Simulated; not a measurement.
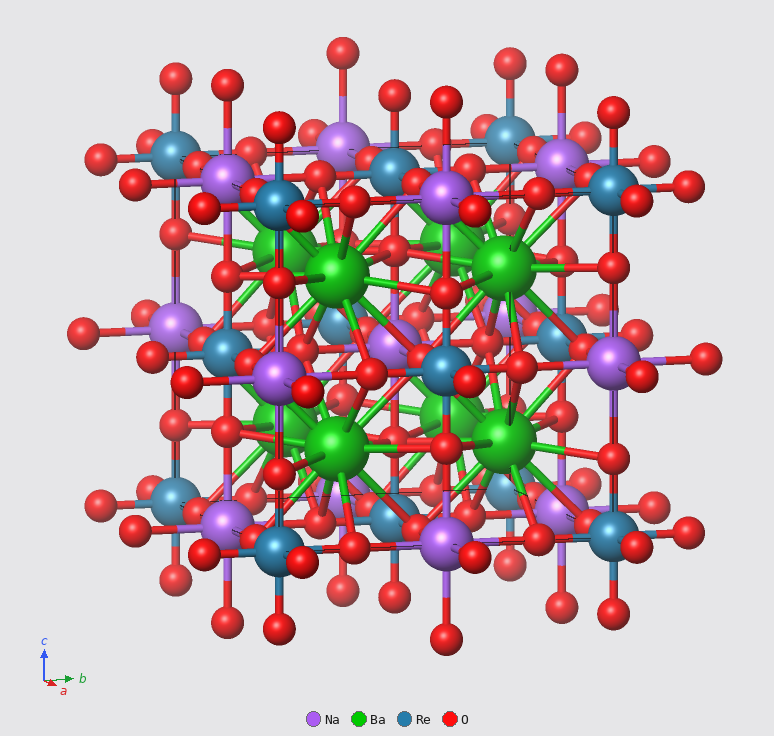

View slightly off an axis, drawn as a ball-and-stick model. The conventional unit cell is drawn as a box. A few atoms beyond the faces are included.

Unit-cell dimensions: a = 8.311 Å, b = 8.311 Å, c = 8.311 Å, α = 90.00°, β = 90.00°, γ = 90.00°.

The composition is Ba2NaReO6.

Q: What are the crystal system and the lattice centring?

A: Face-centred cubic.

Q: Which of the 230 space groups is it?

A: Fm-3m (No. 225), with Na on 4b, Ba on 8c, Re on 4a and O on 24e.

Q: What does the coordination shell of Ba look like?

A: Each Ba has twelve O at about 2.9 Å.

Q: Which atoms are bonded to Na?

A: Each Na has six O in an octahedral arrangement at about 2.3 Å.

Q: How far does the bonding extend?

A: With all bonds counted the structure is a three-dimensional framework. Leaving out the bonds to Ba and Na, what remains is separate ReO6 groups.

The structure is a structure as deposited in the Crystallography Open Database, scaled to 101.2 % of the listed volume; no relaxation was done. A calculation with the program used it as input.

At this level of theory the cell isn't at rest (compressed, at 5 GPa and force components up to 1.0 eV/Å), so its distances can differ from those at equilibrium, the more so the softer the solid.

The run behind this (10 atoms in its input) took 85 s of wall time on one thread (processor not recorded). The program was a development build.
